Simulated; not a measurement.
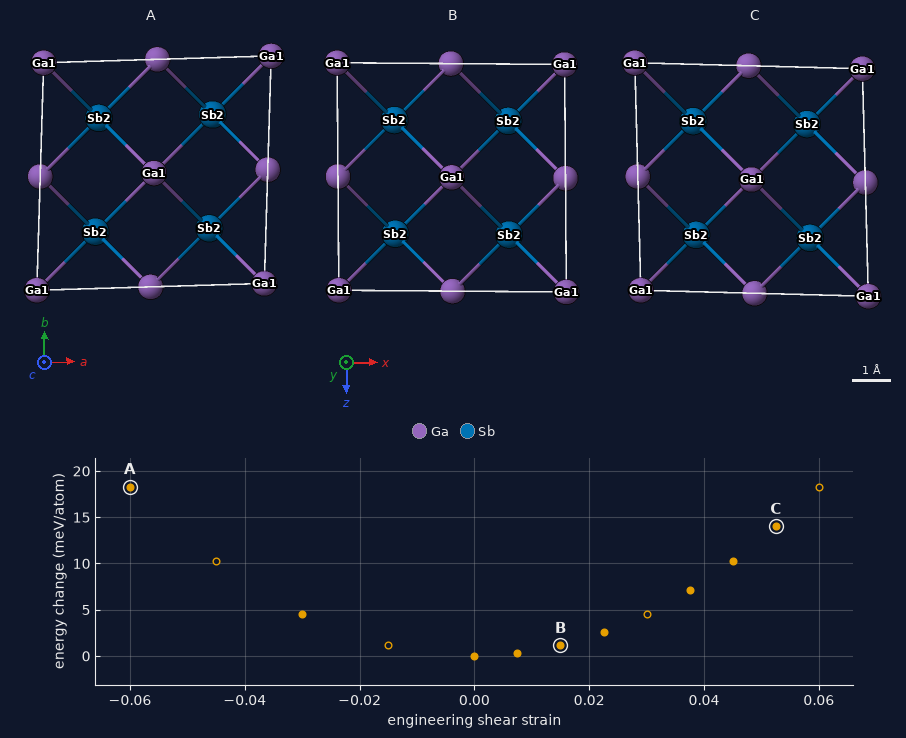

A scan of crystalline GaSb (F-43m): the cell is strained in shear in the xz plane, with the atoms kept at their fractional coordinates. x, y and z are the Cartesian axes of the input. The lettered frames are marked on the plot. Hollow markers are points alike by symmetry, not computed again. Style: ball-and-stick. Shown: the conventional cell (4 times the calculation's cell), along the c axis. Lengths and directions refer to the drawn axes.

Method: DFT PBEsol, scalar-relativistic, plane waves, PAW. Set-up: plane-wave cutoff 420 eV; k-point mesh 14 × 14 × 14; occupations gaussian; smearing width 0.15 eV; no spin polarisation. Energies (free energies at the smearing named) are counted from the cell as listed in its source, which wasn't relaxed.

Question: What does the scan show?

Answer: The lowest computed point lies at the strain 0.00 (0.0 meV/atom). The end points stand at 18.3 meV/atom (−0.06) and 18.3 meV/atom (0.06). The curvature at zero strain, (1/V) d²E/dε², is about 57 GPa; it is C₅₅ with clamped ions. The distortion takes the space group from F-43m to Imm2. At the strain −0.06 the cell of the drawing goes a 6.118 → 6.121 Å, b 6.118 → 6.121 Å, γ 90.0° → 86.6°.

Time and hardware: 9 of the runs behind this (PBEsol single point; inputs of 2 atoms) needed 5.6 to 47 s of wall time each (median 33 s), on one thread of Intel Xeon 6975P-C (Granite Rapids) or Intel Xeon at 2.7 GHz. The hosts were shared, so the times are rough. The program was a development build.
